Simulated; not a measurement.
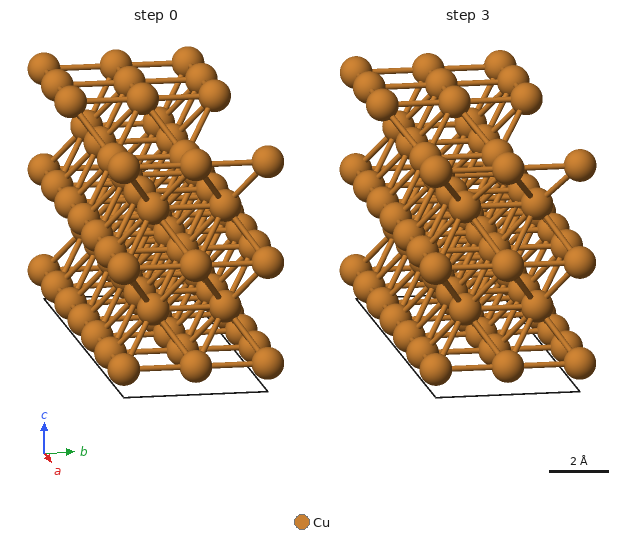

The structure of a slab of composition Cu (cut from the Fm-3m phase) before (left) and after (right) a constrained relaxation, at one scale.

The picture is a ball-and-stick view of the 1 × 2 repeat of the cell, outlined in the plane, without the vacuum, seen slightly off an axis.

Case: stripe over 3 of 6 cells, two steps. 12 atoms are held fixed.

These are results of an electronic-structure code, DFT PBEsol, scalar-relativistic, plane waves, PAW, not measurements. Settings: plane-wave cutoff 420 eV; k-point mesh 3 × 14 × 1; occupations gaussian; smearing width 0.1 eV; no spin polarisation; dipole correction; atoms relaxed in a fixed cell; force threshold 0.02 eV/Å; at most 45 steps.

> Summarise the run.

The largest moves, 0.13 Å, are those of Cu atoms. The cell stays as it was. Near-neighbour distances that change, for instance: Cu–Cu 2.520 → 2.433 Å, Cu–Cu 2.520 → 2.461 Å, Cu–Cu 2.520 → 2.571 Å, Cu–Cu 2.520 → 2.493 Å. After 3 geometry steps the energy has fallen by 0.102 eV per cell of the calculation. The largest force component left free by the constraints goes from 0.5 to 0.0042 eV/Å.

A run of the PBEsol relaxation behind this (27 atoms in its input) needed 6.9 min on 4 threads of Intel Xeon 6975P-C (Granite Rapids), with a peak memory of 5.4 GiB. Launch command: `dft run input.yaml --threads 4 --pin off --max-ram 12288MiB --backend cpu --events-out ev --progress --plain --runs-dir out`. The host was shared, and the program was a development build.
